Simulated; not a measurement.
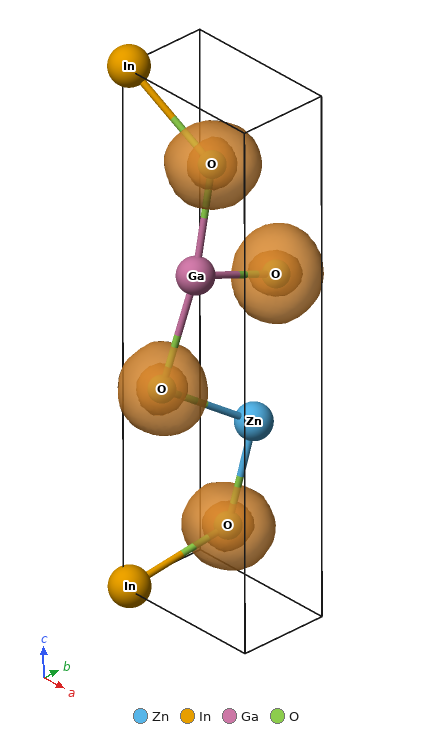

Figure 1: ZnInGaO4. Isosurface of the ELF at 0.75 (orange), seen slightly off an axis. Only the valence region is drawn (cores and ρ < 0.01 e/Å³ removed). Sticks mark near contacts.

Space group P1; a structure from a database of computed crystals, not necessarily the ambient phase; changed on purpose from its base cell (all atoms moved at random (sigma 0.06 A a component), cell strained at random (sigma 0.01)); not relaxed (largest force 1.8 eV/Å); computed pressure about −10 GPa in this cell.

All numbers below come from DFT LDA, scalar-relativistic, plane waves, PAW.

Core electrons are frozen (PAW), and the valence fields are smoothed inside the atomic spheres.

> Where are the electrons localised?

At this value the surface marks out four regions wrapped around O (the valence shell of each), counted in one cell of 7 atoms. Regions shared between cells count once. Profiles from the grid: Ga–O (1.85 Å): the ELF peaks at about 0.80 in the valence shell of O, 0.6 Å from its nucleus, and is about 0.40 at the midpoint. Zn–O (1.86 Å): the ELF peaks at about 0.85 in the valence shell of O, 0.6 Å from its nucleus, and is about 0.30 at the midpoint: no shared electron pair shows on this line.

> Does the calculation make it a metal, or give it a gap?

It is gapped, with a Kohn–Sham gap of 0.41 eV on the k-point mesh, an upper bound to the gap of this method.

Cost: the LDA single point behind this (7 atoms in its input) took 6.2 min of wall time on 2 threads of Intel Xeon at 2.5 GHz (Skylake/Cascade Lake), with a peak memory of 2 GiB. Command: `dft run input.yaml --threads 2 --pin off --max-ram 5120MiB --backend cpu --events-out ev --progress --plain --runs-dir out`. The host was shared with other jobs. The program was a development build.
